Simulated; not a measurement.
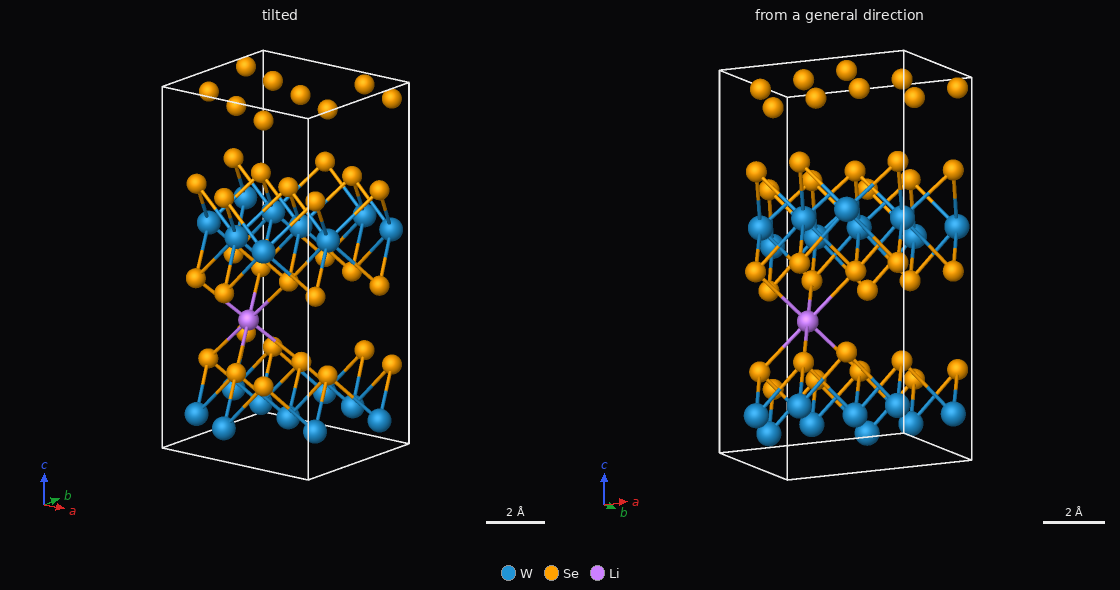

The image is a ball-and-stick drawing of a crystal, viewed slightly off an axis and from a general direction. The parallelepiped is the supercell. The host is WSe2, in a cell of 42 sites, and the cell carries a charge of +1.

Identify the point defect.

An interstitial lithium atom. It is bonded to six Se in a distorted octahedral arrangement at about 2.5 Å. Some metal-metal contacts may not be counted.

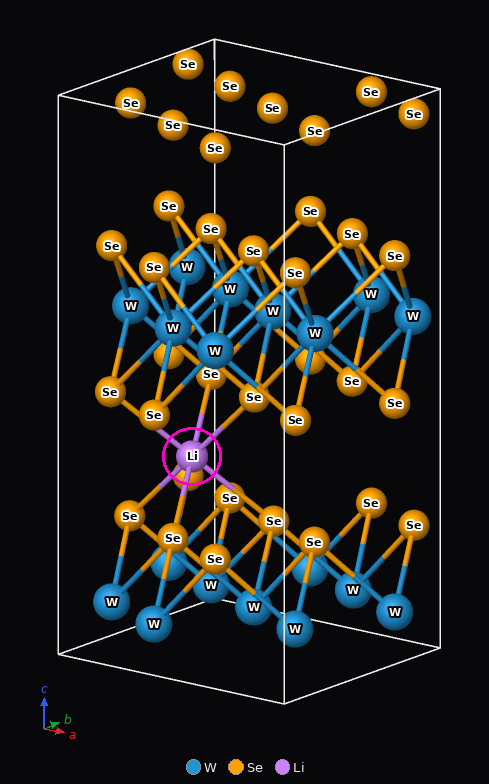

The same cell with a ring at the defect's site.

The atoms were relaxed in the host's cell with the program, DFT PBE+D3(BJ), scalar-relativistic, plane waves, PAW.

Timing: the PBE+D3(BJ) relaxation behind this (43 atoms in its input) took 1.7 min (wall time) on 4 threads of AMD EPYC 7B13 (Zen 3), with a peak memory of 5.4 GiB. The machine was shared with other jobs. The program was a development build.
